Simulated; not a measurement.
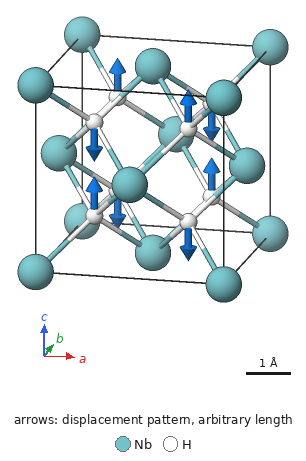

Phonons of solid NbH2, at the zone centre. The optical levels lie at 1132 (×3), 1313 (×3) cm⁻¹. One mode is drawn. The blue arrows give the relative displacements of the atoms. The picture is a ball-and-stick view of the conventional cell (4 times the calculation's cell), seen slightly off an axis. Lengths and directions refer to the drawn axes.

The calculation used DFT LDA, scalar-relativistic, plane waves, PAW. Set-up: plane-wave cutoff 420 eV; k-point mesh 16 × 16 × 16; occupations fermi dirac; smearing width 0.15 eV; no spin polarisation.

The frequencies depend somewhat on the k-mesh and the smearing.

To which level does it belong?

Answer. The level at 1313 cm⁻¹. This is the T₂g mode (triply degenerate; one member of the set is drawn), the highest optical level, Raman-active by symmetry. The Nb atoms stay at rest; all motion is along c; atoms of one kind move against one another, with no net shift of their sublattice.

Timing: a run of the LDA phonon calculation behind this needed 25 s (wall time) on one thread of Arm Neoverse V1, with a peak memory of 0.53 GiB. The host was shared with other jobs. The program was a development build.
